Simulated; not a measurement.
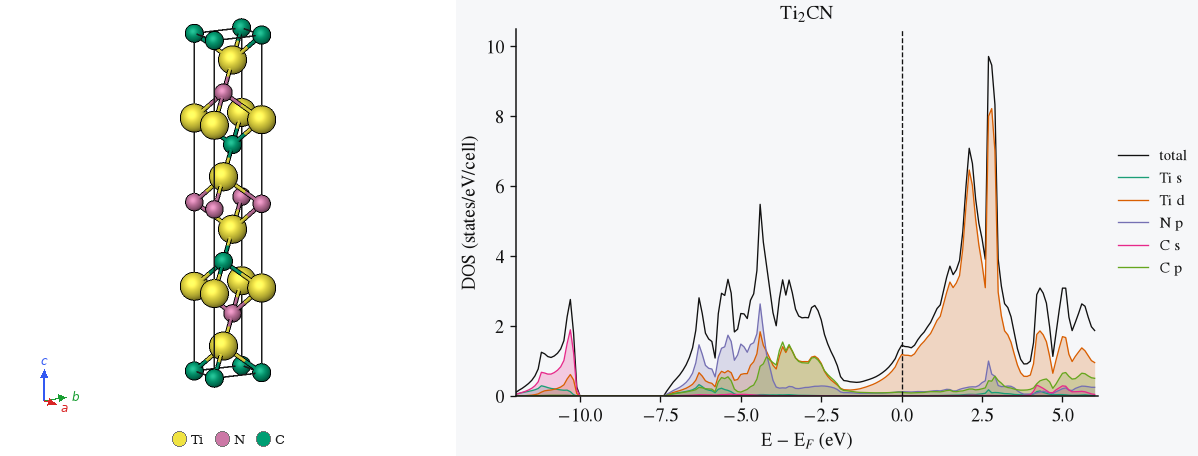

Density of states, beside the structure. Energies are counted from the Fermi level. The partial curves are projected on Löwdin-orthogonalised atomic shells.

The material is Ti2CN, space group R-3m, 4 atoms in the primitive cell; a = 3.027 Å, c = 14.867 Å (hexagonal axes).

PBEsol, Ti d U = 3 eV, built-in PAW, no spin polarisation, no spin-orbit coupling, 10×10×10 k mesh in the self-consistent step, 420 eV cutoff, Fermi-Dirac smearing of 0.05 eV.

**What is the density of states at the Fermi level?**

It is a metal. The density of states at the Fermi level is about 1.3 per eV and cell (mean within 0.25 eV), or 0.33 per atom.

**What carries the states at the Fermi level?**

By projected weight, the states within 0.3 eV of the Fermi level are Ti d (82 %).

**Where is the centre of the Ti d band?**

Over the range shown, the centre of the Ti d weight lies 0.9 eV above the Fermi level, and about 25 % of the shell is filled.

**Where is the tallest peak in the window, and which states make it?**

The tallest peak in the window is at 2.7 eV; by projected weight it is Ti d (84 %).

The density of states comes from the program's own step for it, whose mesh and broadening can differ from those of the self-consistent step. U without spin polarisation on a metal has little footing. The PAW data sets were made with another functional. The k mesh is thin for a metal, so its Fermi level is uncertain. The cell comes from a database of computed structures, and whether it is the stable form of this composition wasn't checked.

Timing: the run behind this (4 atoms in its input) took 11 s (wall time) on 2 threads of Arm Neoverse V2, with a peak memory of 0.62 GiB. The command was `dft run input.yaml --threads 2 --pin off --max-ram 5632MiB --backend cpu --events-out ev --progress --plain --runs-dir out`. The host was shared, so the time is rough. The program was a development build.
